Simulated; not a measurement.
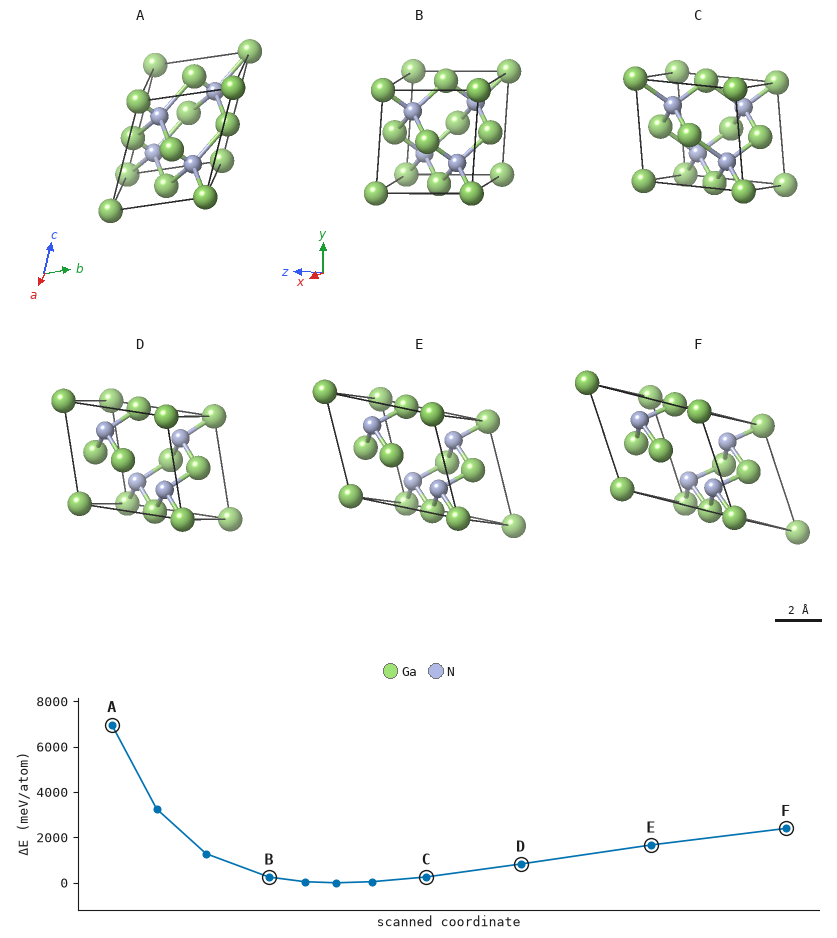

Frames of a one-coordinate scan of crystalline GaN (F-43m). x, y and z are the Cartesian axes of the input. Style: ball-and-stick. Shown: the conventional cell (4 times the calculation's cell), slightly off an axis. Lengths and directions refer to the drawn axes.

Method: DFT PBE, scalar-relativistic, plane waves, PAW. Set-up: plane-wave cutoff 420 eV; k-point mesh 12 × 12 × 12; occupations gaussian; smearing width 0.05 eV; no spin polarisation. Energies (free energies at the smearing named) are counted from the relaxed crystal.

Q: What is being scanned?

A: The ratio of the cell's length along [111] to its lengths across, counted as 1 for the reference, is changed at fixed volume (a trigonal path), with the atoms kept at their fractional coordinates. In the frames the relative ratio is 0.50 (A), 0.85 (B), 1.20 (C), 1.41 (D), 1.70 (E), 2.00 (F). The lowest computed point lies at the relative ratio 1.00 (0 meV/atom). The end points stand at 6981 meV/atom (0.50) and 2397 meV/atom (2.00). The distortion takes the space group from F-43m to R3m. At the relative ratio 2.00 the cell of the drawing goes a 4.548 → 5.105 Å, b 4.548 → 5.105 Å, c 4.548 → 5.105 Å, α 90.0° → 120.0°, β 90.0° → 60.0°, γ 90.0° → 120.0°. The band gap on the mesh, 1.54 eV in the reference, closes at 0.50, 0.60, 1.41, 1.70, 2.00.

Run times: 11 of the runs behind this (PBE single point; inputs of 2 atoms) needed 1.1 to 3.1 s of wall time each (median 2.9 s), on one thread of Intel Xeon 6975P-C (Granite Rapids). Launch command: `dft run input.yaml --threads 1 --pin off --max-ram 2560MiB --backend cpu --events-out ev --progress --plain --runs-dir out`. The hosts were shared, and the program was a development build.
